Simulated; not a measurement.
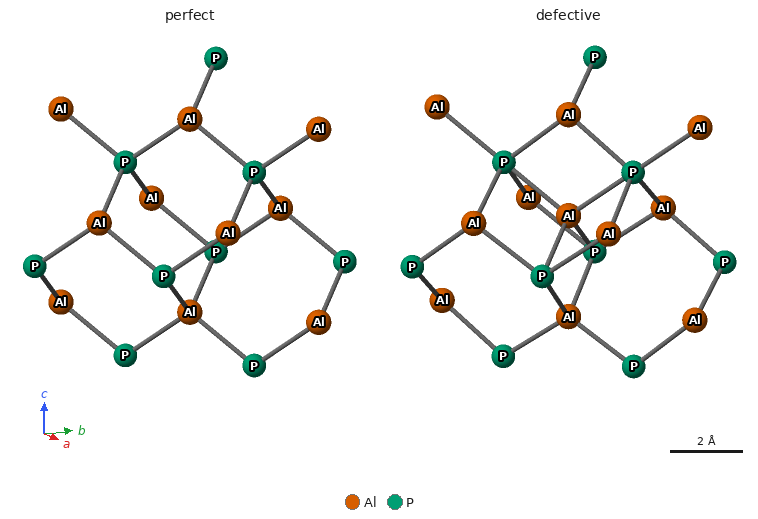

Left: perfect AlP. Right: the same region with one point defect, after relaxing the atoms in a supercell of 32 sites. The picture is a ball-and-stick view of the atoms within 5.4 Å of one point, in a slice 5.0 Å thick across the line of sight, seen slightly off an axis.

Level of theory: DFT PBE, scalar-relativistic, plane waves, PAW. Set-up: plane-wave cutoff 420 eV; k-point mesh 2 × 2 × 2; occupations gaussian; smearing width 0.01 eV; mesh shifted by (0.5, 0.5, 0.5); collinear spin. The cell is small and the k-mesh coarse, so the numbers are rough. A uniform background neutralises the charged cell. The axes drawn are those of the host's conventional cell.

Question: Which defect is it?

Answer: An extra aluminium atom is put between the host's atoms (an interstitial).

The charge state of the cell is +2.

Question: How does the lattice respond?

Answer: The Al atom starts at a place that has, in the undisturbed host, about 4 P at 2.38 Å, 6 Al at 2.75 Å around it and ends with 4 P at 2.39 Å. Of the host's atoms, an aluminium atom moves furthest from its site, by 0.13 Å.

Wall times, where recorded: PBE single point (32 atoms), 3.9 s on 4 threads of Arm Neoverse V1; PBE relaxation (33 atoms), 95 s on 4 threads of Intel Xeon Platinum 8259CL (Skylake/Cascade Lake). The times give a sense of scale, and aren't a controlled comparison. The machines were shared with other jobs. The program was a development build.
